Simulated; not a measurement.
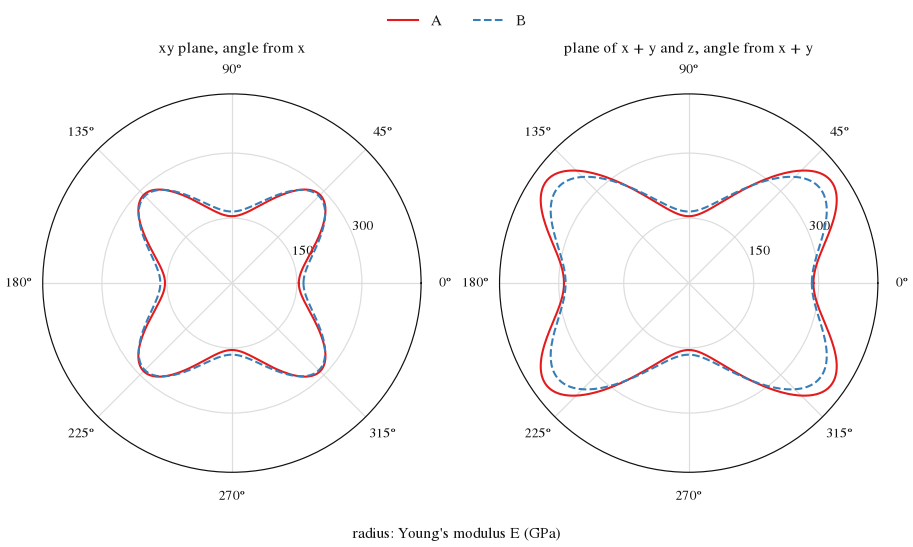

The figure compares two calculations of the directional Young's modulus. The first is for GaN, space group F-43m (No. 216).

The given structure:
```yaml
crystal:
  lattice:
    - [0.00000, 2.17897, 2.17897]
    - [2.17897, 0.00000, 2.17897]
    - [2.17897, 2.17897, 0.00000]
  atoms:
    - { symbol: Ga, position: [0.00000, 0.00000, 0.00000] }
    - { symbol: N, position: [0.75000, 0.75000, 0.75000] }
```

How it was computed, with an electronic-structure code: elastic stress-strain coefficients at zero temperature from small strains of the given cell, Voigt order xx yy zz yz xz xy, Cartesian axes of the cell vectors; plane waves with PAW datasets, Γ-centred k mesh. Level: PBEsol, no spin polarisation.

wave cutoff 420 eV; k mesh 10×10×10; occupations fixed; ions relaxed; strain amplitude 0.002.

In the second, the cell is expanded by 7.2 % in volume, to 11.09 Å³/atom.

**Which of A and B is the second calculation, and what did the change do?**

B. The bulk modulus falls from 279.3 to 209.9 GPa (−25 %), the shear modulus rises from 104.5 to 106.3 GPa (+1.7 %), the least Young's modulus over all directions rises from 154.4 to 165.2 GPa (+7.0 %) and the largest falls from 404.3 to 373.9 GPa (−7.5 %). The shift of the bulk modulus amounts to a pressure derivative K′ = −d ln K/d ln V of 4.09.

Of two timed runs behind this (PBEsol elastic-constant; inputs of 2 atoms), the shorter took 58 s of wall time and the longer 61 s, on one thread of Intel Xeon Platinum 8488C (Sapphire Rapids). Launch command: `dft run input.yaml --threads 1 --pin off --max-ram 3072MiB --backend cpu --events-out ev --progress --plain --runs-dir out`. The hosts were shared with other jobs. The program was a development build.
